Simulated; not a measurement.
Geometry relaxation, with input and output: C (part 2 of 2)

Continued. System: C (P6₃/mmc, 8 atoms in the cell). Method: DFT PBE, scalar-relativistic, plane waves, PAW, no spin polarisation; cutoff 420 eV, 12×12×4 k-mesh, Gaussian smearing of 0.02 eV. The structure derives from an entry of the Crystallography Open Database.

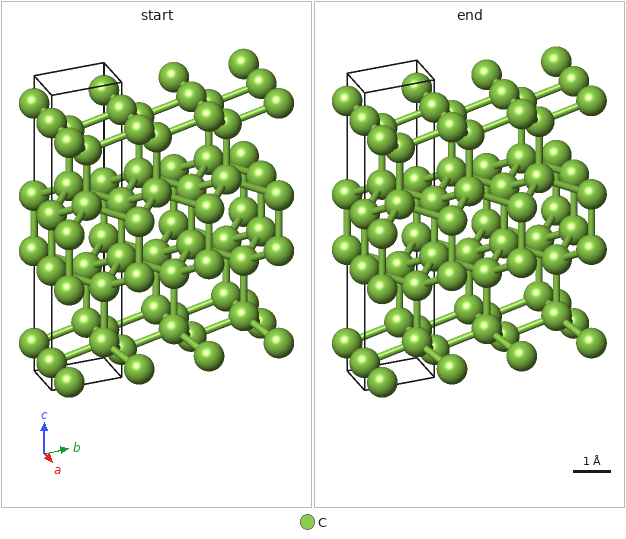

Fig. 1: Before (left) and after (right) the relaxation, at one scale (ball-and-stick view of the cell of the calculation, repeated 2 × 3 × 1, seen slightly off an axis). After 4 geometry steps the energy has fallen by 20.6 meV per cell of the calculation. Largest force component: 0.33 eV/Å at the start, 0.00031 eV/Å at the end. The pressure goes from 2.26 to 0.01 GPa. The largest moves relative to the cell, 0.006 Å, are those of C1, C2, C3 and C4. The drawn cell changes as follows: a = b 2.522 → 2.518 Å (−0.2 %), c 8.237 → 8.305 Å (+0.8 %); the volume changes by +0.5 %. Among the contacts that change: C5–C7 1.544 → 1.569 Å. The space group stays P6_3/mmc (No. 194). The energy change given includes the shifts at the re-selections in mid-walk, which come without any move. A last SCF at the same geometry on a re-selected plane-wave basis shifts the energy by next to nothing (0.0 meV per cell of the calculation). (Atoms are counted from 1 in the order of the input.)

```
basis re-selected at this cell: Δ(F+E_penalty+E_count) = -1.228e-5 eV, ΔP = +0.000 GPa vs the last step (what re-selecting the basis moved, of the pressure what is left beyond the Pulay correction that the steps carried, after the strain that the cell walked since its last selection, with what the two solves' SCF thresholds leave and, on support functions, any second-order correction that the steps lacked; it is no measure of the basis error at this ecutwfc). This SCF's stress stands 8.39e-3 GPa from its target on what of the cell is left free (relax.cell.stress_tol is 5.00e-2 GPa) and its largest allowed force component is 3.07e-4 eV/Å (relax.f_tol is 5.00e-3 eV/Å): within both
SCF converged after 6 iterations
Free energy (F): -2006.390095 eV
Harris-Foulkes:  -2006.390095 eV  (|F-HF|=0.00e0)
Internal energy: -2006.390095 eV  (E = F + TS)
E sigma→0 (E₀):  -2006.390095 eV
Fermi energy:    15.625593 eV
--- Per-component energies (eV) ---
  E_band       = 136.856080
  E_kinetic    = 736.725272
  E_local      = -492.904948  (includes V_loc(G=0)·N_el)
  E_nonlocal   = 213.111201
  E_hartree    = 108.235720
  E_xc         = -389.416157
  E_vxc        = -483.425680  (∫ρ·V_xc dr)
  E_paw        = -793.628995  (= ΣΔE_a)
  E_vpaw       = -53.121277  (= ΣTr[D̂ρ^β])
  E_aug_tail   = 0.000070  (compensation charges beyond the density's cutoff)
  E_ewald      = -1388.512258
  E_smearing   = -0.000000  (= −TS)
  E_closure    = -0.000000  (closes the sum)
  Σ components = -2006.390095   (vs F -2006.390095, Δ=0.00e0)
--- Forces (eV/Å), atoms counted from 1 ---
  atom   1  C     -0.00000000    -0.00000000     0.00030722
  atom   2  C      0.00000000     0.00000000     0.00030722
  atom   3  C      0.00000000    -0.00000000    -0.00030722
  atom   4  C     -0.00000000     0.00000000    -0.00030722
  atom   5  C      0.00000000     0.00000000    -0.00027619
  atom   6  C     -0.00000000    -0.00000000    -0.00027619
  atom   7  C      0.00000000     0.00000000     0.00027619
  atom   8  C      0.00000000    -0.00000000     0.00027619
  max |Σ_I F_I| component: 3.70e-17 eV/Å
--- Stress (GPa, compression-positive) ---
        0.008387      -0.000000       0.000000
       -0.000000       0.008387       0.000000
        0.000000       0.000000       0.006232
  P = ⅓ Tr σ = 0.0077 GPa (0.077 kbar)
--- Band table (eV; the first three rows and the last of 57) ---
  k-point 0: bands = ["-8.1994", "-6.5631", "-6.4596", "-2.5549", "-0.1084", "6.5308", "6.6249", "10.4292", "10.4292", "11.5240", "11.5240", "11.6311", "11.6311", "13.1355", "13.3546", "13.3546", "18.6552", "18.6552", "18.8225", "20.4667", "20.4667", "20.9362", "21.2587", "21.2587"]
  k-point 1: bands = ["-8.0930", "-7.2467", "-5.5807", "-3.2957", "0.8108", "4.4885", "8.7055", "10.5057", "10.5057", "11.0942", "11.0942", "12.1398", "12.1398", "12.4118", "13.1689", "13.1689", "18.8757", "18.8757", "19.2457", "20.0682", "20.0682", "20.6745", "21.5598", "21.5598"]
  k-point 2: bands = ["-7.7745", "-7.7745", "-4.4812", "-4.4812", "2.5259", "2.5259", "10.7313", "10.7313", "10.7313", "10.7313", "10.7401", "10.7401", "12.7082", "12.7082", "12.7082", "12.7082", "19.4209", "19.4209", "19.4209", "19.4209", "20.0353", "20.0353", "21.6944", "21.6944"]
  k-point 56: bands = ["-0.8368", "-0.8368", "-0.6189", "-0.6189", "1.6647", "1.6647", "2.3795", "2.3795", "4.0182", "4.0182", "4.8355", "4.8355", "7.9447", "7.9447", "8.2901", "8.2901", "18.4995", "18.4995", "23.0548", "23.0548", "24.0426", "24.0426", "25.0272", "25.0272"]
--- Relaxed structure (5 steps of the walk, 5 accepted, 2 SCFs on fresh bases) ---
  F+E_penalty+E_count = -2006.39009522 eV   max|allowed force component| = 3.072e-4 eV/Å   (the final SCF, on the basis selected at the relaxed cell)
  cell:  # Å, volume = 45.6002 Å³
    - [2.518018491432807, -2.88208019417346e-11, 0.0]
    - [-1.259009245691444, 2.1806679807941904, 0.0]
    - [0.0, 0.0, 8.304588182326736]
  atoms:
    - { symbol: C, position: [-1.2710478035015734e-33, -1.8930169807378103e-33, 0.09296816411144977] }
    - { symbol: C, position: [1.1776298879550082e-33, 1.935267723634764e-33, 0.5929681641114495] }
    - { symbol: C, position: [-5.593891366571571e-34, -2.098759728754366e-33, 0.40703183588855013] }
    - { symbol: C, position: [1.176066148120969e-33, 2.339405264400025e-33, 0.90703183588855] }
    - { symbol: C, position: [0.3333333333333332, 0.6666666666666665, 0.15552856258067974] }
    - { symbol: C, position: [0.6666666666666666, 0.33333333333333326, 0.6555285625806797] }
    - { symbol: C, position: [0.3333333333333332, 0.6666666666666665, 0.34447143741932] }
    - { symbol: C, position: [0.6666666666666666, 0.33333333333333326, 0.8444714374193198] }
```

### Trajectory as extended XYZ (Å, eV, eV/Å), 7 frames, from step=1 to step=7
```
8
Lattice="2.5221 0.0000 0.0000 -1.2610 2.1842 0.0000 0.0000 0.0000 8.2371" Properties=species:S:1:pos:R:3:forces:R:3 step=1 energy=-2006.36950 pressure_GPa=2.26
C     0.0000    0.0000    0.7722    0.0000   0.0000  -0.3294
C     0.0000    0.0000    4.8908    0.0000   0.0000  -0.3294
C     0.0000    0.0000    3.3463    0.0000   0.0000   0.3294
C     0.0000    0.0000    7.4649    0.0000   0.0000   0.3294
C     0.0000    1.4561    1.2870    0.0000   0.0000  -0.3181
C     1.2610    0.7281    5.4056    0.0000   0.0000  -0.3181
C     0.0000    1.4561    2.8315    0.0000   0.0000   0.3181
C     1.2610    0.7281    6.9501    0.0000   0.0000   0.3181
8
Lattice="2.5142 0.0000 0.0000 -1.2571 2.1773 0.0000 0.0000 0.0000 8.3137" Properties=species:S:1:pos:R:3:forces:R:3 step=2 energy=-2006.38343 pressure_GPa=0.76
C     0.0000    0.0000    0.7720    0.0000   0.0000   0.1278
C     0.0000    0.0000    4.9289    0.0000   0.0000   0.1278
C     0.0000    0.0000    3.3849    0.0000   0.0000  -0.1278
C     0.0000    0.0000    7.5417    0.0000   0.0000  -0.1278
C     0.0000    1.4515    1.2992    0.0000   0.0000  -0.3603
C     1.2571    0.7258    5.4561    0.0000   0.0000  -0.3603
C     0.0000    1.4515    2.8577    0.0000   0.0000   0.3603
C     1.2571    0.7258    7.0145    0.0000   0.0000   0.3603
8
Lattice="2.5175 0.0000 0.0000 -1.2587 2.1802 0.0000 0.0000 0.0000 8.2995" Properties=species:S:1:pos:R:3:forces:R:3 step=3 energy=-2006.38751 pressure_GPa=0.39
C     0.0000    0.0000    0.7715    0.0000   0.0000   0.0441
C     0.0000    0.0000    4.9212    0.0000   0.0000   0.0441
C     0.0000    0.0000    3.3782    0.0000   0.0000  -0.0441
C     0.0000    0.0000    7.5280    0.0000   0.0000  -0.0441
C     0.0000    1.4535    1.2941    0.0000   0.0000  -0.1892
C     1.2587    0.7267    5.4438    0.0000   0.0000  -0.1892
C     0.0000    1.4535    2.8557    0.0000   0.0000   0.1892
C     1.2587    0.7267    7.0054    0.0000   0.0000   0.1892
8
Lattice="2.5180 0.0000 0.0000 -1.2590 2.1807 0.0000 0.0000 0.0000 8.3034" Properties=species:S:1:pos:R:3:forces:R:3 step=4 energy=-2006.38854 pressure_GPa=0.01
C     0.0000    0.0000    0.7720    0.0000   0.0000  -0.0008
C     0.0000    0.0000    4.9237    0.0000   0.0000  -0.0008
C     0.0000    0.0000    3.3798    0.0000   0.0000   0.0008
C     0.0000    0.0000    7.5315    0.0000   0.0000   0.0008
C     0.0000    1.4538    1.2914    0.0000   0.0000  -0.0003
C     1.2590    0.7269    5.4432    0.0000   0.0000  -0.0003
C     0.0000    1.4538    2.8603    0.0000   0.0000   0.0003
C     1.2590    0.7269    7.0120    0.0000   0.0000   0.0003
8
Lattice="2.5180 0.0000 0.0000 -1.2590 2.1807 0.0000 0.0000 0.0000 8.3034" Properties=species:S:1:pos:R:3:forces:R:3 step=5 energy=-2006.39012 pressure_GPa=0.07
C     0.0000    0.0000    0.7720    0.0000   0.0000   0.0007
C     0.0000    0.0000    4.9237    0.0000   0.0000   0.0007
C     0.0000    0.0000    3.3798    0.0000   0.0000  -0.0007
C     0.0000    0.0000    7.5315    0.0000   0.0000  -0.0007
C     0.0000    1.4538    1.2914    0.0000   0.0000  -0.0013
C     1.2590    0.7269    5.4432    0.0000   0.0000  -0.0013
C     0.0000    1.4538    2.8603    0.0000   0.0000   0.0013
C     1.2590    0.7269    7.0120    0.0000   0.0000   0.0013
8
Lattice="2.5180 0.0000 0.0000 -1.2590 2.1807 0.0000 0.0000 0.0000 8.3046" Properties=species:S:1:pos:R:3:forces:R:3 step=6 energy=-2006.39008 pressure_GPa=0.01
C     0.0000    0.0000    0.7721    0.0000   0.0000   0.0003
C     0.0000    0.0000    4.9244    0.0000   0.0000   0.0003
C     0.0000    0.0000    3.3802    0.0000   0.0000  -0.0003
C     0.0000    0.0000    7.5325    0.0000   0.0000  -0.0003
C     0.0000    1.4538    1.2916    0.0000   0.0000  -0.0003
C     1.2590    0.7269    5.4439    0.0000   0.0000  -0.0003
C     0.0000    1.4538    2.8607    0.0000   0.0000   0.0003
C     1.2590    0.7269    7.0130    0.0000   0.0000   0.0003
8
Lattice="2.5180 0.0000 0.0000 -1.2590 2.1807 0.0000 0.0000 0.0000 8.3046" Properties=species:S:1:pos:R:3:forces:R:3 step=7 energy=-2006.39009 pressure_GPa=0.01
C     0.0000    0.0000    0.7721    0.0000   0.0000   0.0003
C     0.0000    0.0000    4.9244    0.0000   0.0000   0.0003
C     0.0000    0.0000    3.3802    0.0000   0.0000  -0.0003
C     0.0000    0.0000    7.5325    0.0000   0.0000  -0.0003
C     0.0000    1.4538    1.2916    0.0000   0.0000  -0.0003
C     1.2590    0.7269    5.4439    0.0000   0.0000  -0.0003
C     0.0000    1.4538    2.8607    0.0000   0.0000   0.0003
C     1.2590    0.7269    7.0130    0.0000   0.0000   0.0003
```

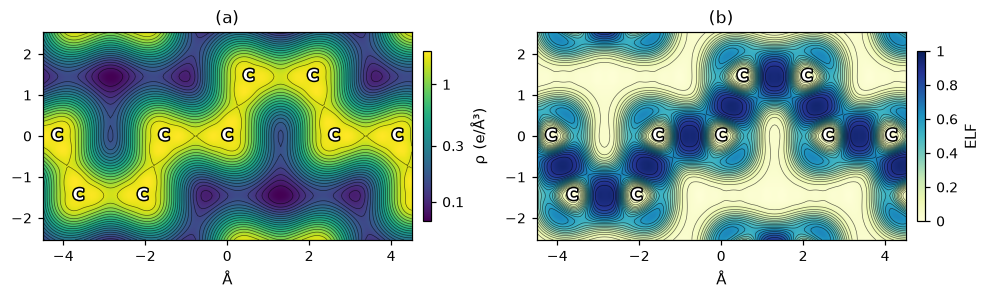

Fig. 2: (a) valence charge density (pseudo); (b) electron localisation function on the (110) plane of the conventional cell. Atoms in the plane: C. C–C (1.54 Å): ρ is about 1.6 e/Å³ halfway; the ELF peaks at about 0.95 between the atoms, which marks a covalent bond. Away from the nuclei the density in this plane falls to 0.07 e/Å³ at its lowest. The fields are those of the smooth PAW valence density.

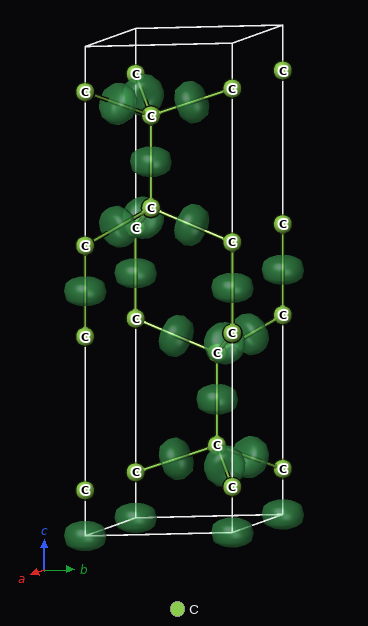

Fig. 3: Isosurface of the electron localisation function at 0.85 (green), seen slightly off an axis. Only the valence region is drawn (cores and ρ < 0.01 e/Å³ removed). Sticks mark near contacts. The outline is the cell set on symmetry axes. The ELF exceeds this value in 16 regions between bonded C–C atoms (shared pairs), counted in one cell of 8 atoms. Profiles from the grid: C–C (1.54 Å): the ELF peaks at about 0.95 between the atoms, which marks localised, shared-pair bonding.

The run was set up as follows.

### Input
```yaml
crystal:
  lattice:
    - [2.5220988435, 0.0, 0.0]
    - [-1.2610494217, 2.1842016693, 0.0]
    - [0.0, 0.0, 8.2371]
  atoms:
    - { symbol: C, position: [0.0, 0.0, 0.09375] }
    - { symbol: C, position: [0.0, 0.0, 0.59375] }
    - { symbol: C, position: [0.0, 0.0, 0.40625] }
    - { symbol: C, position: [0.0, 0.0, 0.90625] }
    - { symbol: C, position: [0.3333333333, 0.6666666667, 0.15625] }
    - { symbol: C, position: [0.6666666667, 0.3333333333, 0.65625] }
    - { symbol: C, position: [0.3333333333, 0.6666666667, 0.34375] }
    - { symbol: C, position: [0.6666666667, 0.3333333333, 0.84375] }
basis:
  ecutwfc: 420
kpoints:
  mp_grid: { grid: [12, 12, 4] }
hamiltonian:
  xc: pbe
scf:
  occupations: { method: gaussian, width: 0.02 }
output:
  forces: true
  stress: true
  eigenvalues: true
  write_density: true
  write_potential: true
  elf: true
  volumetric_format: npy
relax:
  adjacent_minimum: "off"
  f_tol: 0.005
  max_steps: 80
  cell: { stress_tol: 0.05 }
```

Command:
```bash
dft run input.yaml --threads 4 --pin off --max-ram 9216MiB --backend cpu --events-out ev --progress --plain --runs-dir out
```

### Summary

```tsv
quantity	value
outcome	converged
space group (tolerance 0.01 Å)	P6₃/mmc (194)
electrons treated	32
free energy	−2006.3901 eV
Fermi energy	15.626 eV
gap on the k-point mesh	4.54 eV
pressure	0.01 GPa
final volume	45.60 Å³
largest force (length of the vector) at the end	under 0.001 eV/Å
final cell	a = 2.518 Å, b = 2.518 Å, c = 8.305 Å, α = 90.00°, β = 90.00°, γ = 120.00°
hardware	4 threads of Arm Neoverse N1, 24 GiB of memory available, shared host
wall time	12 s (CPU time 45 s)
peak memory	0.36 GiB
```
